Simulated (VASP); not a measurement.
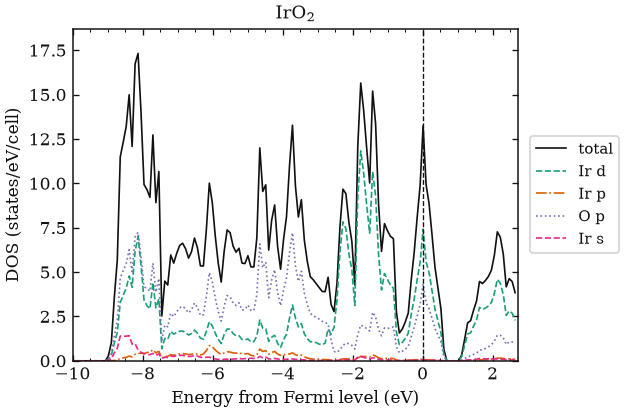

Density of states of IrO2, space group Pa-3 (No. 205), 12 atoms in the cell (cubic a = 4.903 Å). Level of theory: PBEsol, VASP PAW PBE potentials, release 64 (Ir, O), no spin polarisation, no spin-orbit coupling, 5×5×5 k mesh in the self-consistent step, 520 eV cutoff, Gaussian smearing of 0.02 eV; code VASP. Energies are counted from the Fermi level. The partial curves are projected inside the PAW spheres; the rest of the total lies in parts that aren't drawn and between the spheres.

It is a metal. The density of states is about 11 per eV and cell at the Fermi level (mean within 0.1 eV) and changes fast nearby: within 0.3 eV it runs from 5 to 13 per eV and cell. By projected weight, the states within 0.3 eV of the Fermi level are Ir d (62 %) and O p (36 %).

The density of states was taken on a 8×8×8 mesh with the tetrahedron method. The PAW data sets were made with another functional. Spin-orbit coupling is left out, which matters for Ir. The usual form of IrO2 is rutile.

Time and hardware: the VASP run behind this (12 atoms in its input) took 94 s of wall time on one MPI rank of Intel Xeon 6975P-C (Granite Rapids). Launch command: `mpirun -np 1 vasp_std > vasp.out`. The host was shared with other jobs, which can slow a run.
